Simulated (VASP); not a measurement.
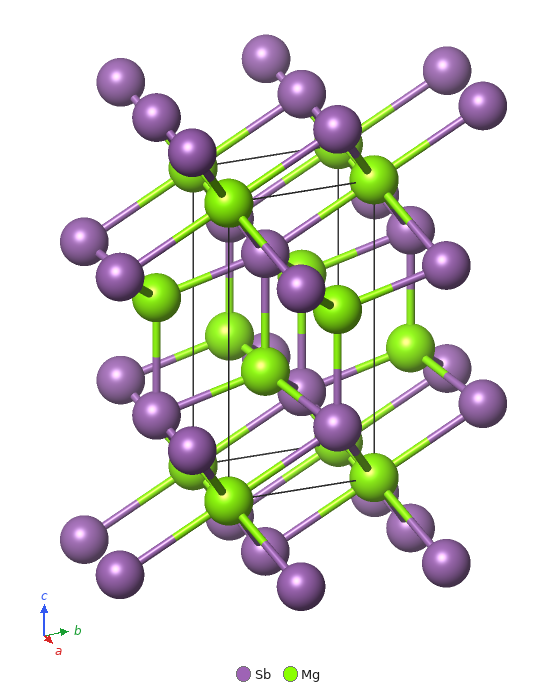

Mg₃Sb₂, space group P-3m1 (No. 164), a = 4.582 Å, b = 4.582 Å, c = 7.244 Å, α = 90.00°, β = 90.00°, γ = 120.00°. The figure gives a ball-and-stick picture of the atoms, viewed slightly off an axis. Atoms at the boundary of the conventional unit cell (the box) are drawn once for each face, edge or corner they touch. The first bonded neighbours in the surrounding cells are also shown. This one geometry was run with nine functionals. The cell is a structure as deposited in the Crystallography Open Database.

Alike in all runs: VASP 6.6.1; cutoff 520 eV; k mesh 7 × 7 × 4 on the run's cell of 5 atoms; occupations fermi-dirac, width 0.05 eV; no spin polarisation; no spin-orbit coupling. LDA runs use LDA potentials, the others PBE ones.

| level | pressure (GPa) | gap (eV) |
| --- | --- | --- |
| revPBE | 1.9 | 0.31 |
| PBEsol | -0.4 | 0.25 |
| SCAN | -0.2 | 0.50 |
| TPSS | 0.7 | 0.35 |
| LAK | ? | ? |
| MS2 | -0.3 | 0.38 |
| r2SCAN | 0.0 | 0.59 |
| revTPSS | 0.1 | 0.31 |
| LDA | -2.0 | 0.24 |

### Fill in the row of LAK.

Pressure 1.3 GPa; gap 0.57 eV. That is between TPSS and revPBE in pressure.

### Order the levels by the equilibrium volume that these pressures point to, smallest first.

LDA (-2.0 GPa), PBEsol (-0.4 GPa), MS2 (-0.3 GPa), SCAN (-0.2 GPa), r2SCAN (0.0 GPa), revTPSS (0.1 GPa), TPSS (0.7 GPa), LAK (1.3 GPa), revPBE (1.9 GPa). A higher pressure at one volume points to a larger equilibrium volume, as long as the bulk moduli are alike; rows a few tenths of a GPa apart can't be told apart.

Gaps are the least found on the k-mesh or band path.

Caveat: the mesh misses the band edges, which the band path finds closer together; rows whose functional differs from that of their potentials carry a shift in pressure and volume, which can reorder them; spin-orbit coupling is left out, which shifts the gaps of compounds of heavy elements; gaps of a few tenths of an eV or less are fragile: at this level of theory the bands may already be inverted off the mesh, while the real compound's gap is often wider than semilocal functionals give.

Time and hardware: 9 timed runs behind this (inputs of 5 atoms) needed 64 s to 18 min of wall time each (median 7.2 min), on one MPI rank of various AMD EPYC and Intel Xeon processors. For example: revPBE band structure, 64 s; PBEsol band structure, 3 min; MS2 band structure, 3.8 min; revTPSS band structure, 7.6 min; LAK band structure, 8.6 min; SCAN band structure, 18 min. Launch command: `mpirun -np 1 vasp_std > vasp.out`. Each time covers all that its run computed. The hosts were shared with other jobs, which can slow a run.
